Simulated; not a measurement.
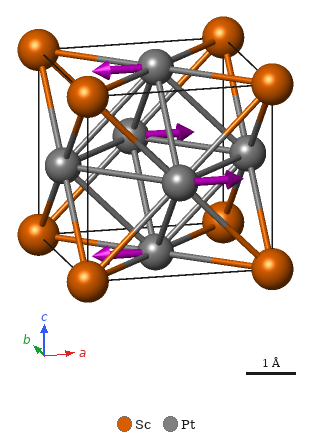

One vibrational mode of crystalline ScPt3 at the zone centre. The purple arrows are the displacements of the atoms (eigenvector over the root of the mass), of arbitrary overall length and sign. A ball-and-stick model of the cell of the calculation, seen slightly off an axis.

Method: DFT LDA, scalar-relativistic, plane waves, PAW. Settings: plane-wave cutoff 420 eV; k-point mesh 10 × 10 × 10; occupations fermi dirac; smearing width 0.15 eV; no spin polarisation.

The frequencies depend somewhat on the k-mesh and the smearing.

Q: Give the symmetry, activity and frequency of this mode.

A: This is the T₂u mode (triply degenerate; one member of the set is drawn) at 128 cm⁻¹, the lowest optical level, silent by symmetry (neither infrared- nor Raman-active). The Sc atoms stay at rest; atoms of one kind move against one another, with no net shift of their sublattice.

Cost: a run of the LDA phonon calculation behind this took 4 min on one thread of Arm Neoverse V1, with a peak memory of 1.6 GiB. The host was shared, so the time is rough. The program was a development build.
